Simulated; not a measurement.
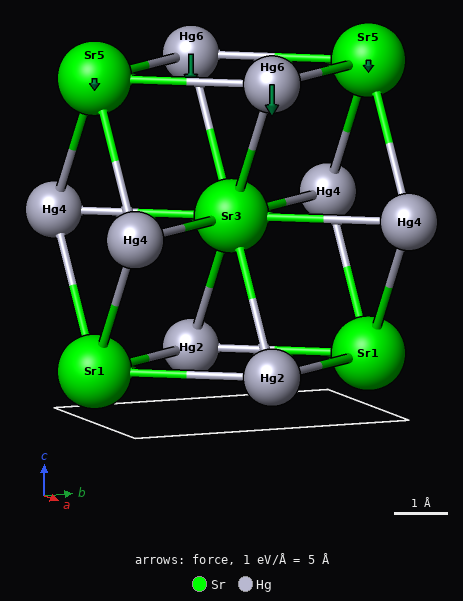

Starting geometry of a slab of composition SrHg (cut from the Pm-3m phase) with the computed forces as green arrows. Style: ball-and-stick. Shown: the cell of the calculation, outlined in the plane, without the vacuum, slightly off an axis.

Case: clean slab, lower half held. The slab is the (1 1 0) face of SrHg. 2 atoms are held fixed.

Theory: DFT PBE, scalar-relativistic, plane waves, PAW.

Input
```yaml
crystal:
  lattice:
    - [4.0159096124, 0.0, 0.0]
    - [0.0, 5.6793538391, 0.0]
    - [0.0, 0.0, 22.6793538391]
  atoms:
    - { symbol: Sr, position: [0.5, 0.0, 0.3747902193] }
    - { symbol: Hg, position: [0.0, 0.5, 0.3747902193] }
    - { symbol: Sr, position: [0.5, 0.5, 0.5] }
    - { symbol: Hg, position: [0.0, 0.0, 0.5] }
    - { symbol: Sr, position: [0.5, 0.0, 0.6252097807] }
    - { symbol: Hg, position: [0.0, 0.5, 0.6252097807] }
basis:
  ecutwfc: 420
kpoints:
  mp_grid: { grid: [7, 5, 1] }
hamiltonian:
  xc: pbe
scf:
  occupations: { method: gaussian, width: 0.1 }
output:
  forces: true
  eigenvalues: true
  write_density: true
  write_potential: true
  elf: true
  volumetric_format: npy
relax:
  adjacent_minimum: "off"
  f_tol: 0.03
  max_steps: 70
  constraints: [{ sites: [0, 1] }]
efield:
  axis: 3
  dipole_correction: true
  ramp_width: 0.04
```

Command:
```bash
dft run input.yaml --threads 1 --pin off --max-ram 3072MiB --backend cpu --events-out ev --progress --plain --runs-dir out
```

**What follows when this structure is relaxed?**

It isn't relaxed: the largest force vector, on Hg6, is 0.13 eV/Å. The atoms end up moving mostly along the starting forces (cosine between the two patterns 0.91). After 2 geometry steps the energy has fallen by 18.8 meV per cell of the calculation. The largest force component left free by the constraints goes from 0.13 to 0.023 eV/Å. Hg6 moves most: 0.25 Å along the normal (−c). Largest moves by element: Hg 0.25 Å, Sr 0.14 Å. The cell stays as it was. Among the contacts that change: Sr3–Hg6 3.478 → 3.349 Å, Hg2–Sr3 3.478 → 3.400 Å, Sr1–Hg4 3.478 → 3.411 Å, Hg4–Sr5 3.478 → 3.434 Å. Among the angles between lasting bonds that change: Hg6–Sr5–Hg6 180.0° → 176.1°, Sr5–Hg6–Sr5 180.0° → 176.1°, Sr3–Hg6–Sr3 70.5° → 73.7°.

A run of the PBE relaxation behind this (6 atoms in its input) took 40 s on one thread (processor not recorded). The program was a development build.
